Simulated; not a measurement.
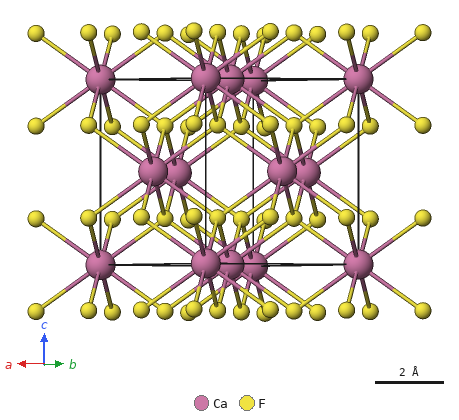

This is a symmetric starting cell of CaF$_{2}$. Style: ball-and-stick. Shown: the conventional cell (4 times the calculation's cell), from a free direction. Lengths and directions refer to the drawn axes.

All numbers below come from DFT PBE, scalar-relativistic, plane waves, PAW. Set-up: plane-wave cutoff 420 eV; k-point mesh 8 × 8 × 8; occupations gaussian; smearing width 0.02 eV; no spin polarisation.

Now this is done to it. All lengths are scaled by −2.0 % (volume −6.0 %), the atoms keeping their fractional coordinates. No relaxation follows. The starting cell wasn't computed here and needn't be at equilibrium, so the pressure needn't be due to the change alone.

The input:
```yaml
crystal:
  lattice:
    - [0.0, 2.67542325, 2.67542325]
    - [2.67542325, 0.0, 2.67542325]
    - [2.67542325, 2.67542325, 0.0]
  atoms:
    - { symbol: Ca, position: [0.0, 0.0, 0.0] }
    - { symbol: F, position: [0.25, 0.25, 0.25] }
    - { symbol: F, position: [0.75, 0.75, 0.75] }
basis:
  ecutwfc: 420
kpoints:
  mp_grid: { grid: [8, 8, 8] }
hamiltonian:
  xc: pbe
scf:
  occupations: { method: gaussian, width: 0.02 }
output:
  forces: true
  stress: true
  eigenvalues: true
```

Run as
```bash
dft run input.yaml --threads 1 --pin off --max-ram 1331MiB --backend cpu --events-out ev --progress --plain --runs-dir out
```

Question: Predict the response.

Answer: The pressure is 8.4 GPa (not all of it need come from the change, since the unchanged cell can be under pressure at this level too). All forces vanish by symmetry. Among the bonded contacts that change: Ca–F 2.365 → 2.317 Å. The space group stays Fm-3m (No. 225).

Drawn alike, the variant:

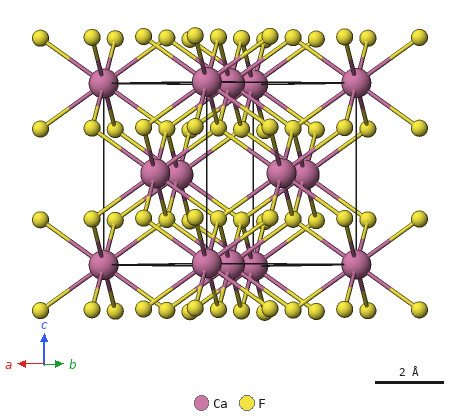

The PBE single point behind this (3 atoms in its input) needed 2.2 s on one thread (processor not recorded). The program was a development build.
